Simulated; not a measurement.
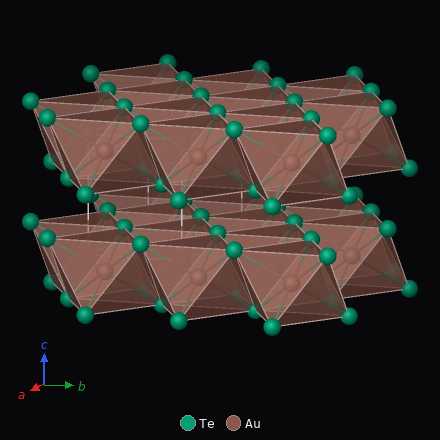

Polyhedra are drawn about Au (bonds: Au–Te below 3.3 Å); other atoms are plain spheres.

Te2Au (space group C2/m, No. 12). Coordinates: the geometry relaxed with DFT PBE, scalar-relativistic, plane waves, PAW.

Question: What figure surrounds each Au atom, and what does it share with the other drawn polyhedra?

Answer: Au: AuTe6 octahedron, sharing edges with six neighbours.

Question: How do these polyhedra hang together as a whole?

Answer: They form layers of edge-sharing octahedra parallel to (001).

Question: How far apart are the centres of linked polyhedra?

Answer: Centre to centre across a shared edge: 4.22 to 4.23 Å.

A run of the PBE cell relaxation behind this (3 atoms in its input) took 14 min on one thread (processor not recorded). The program was a development build.
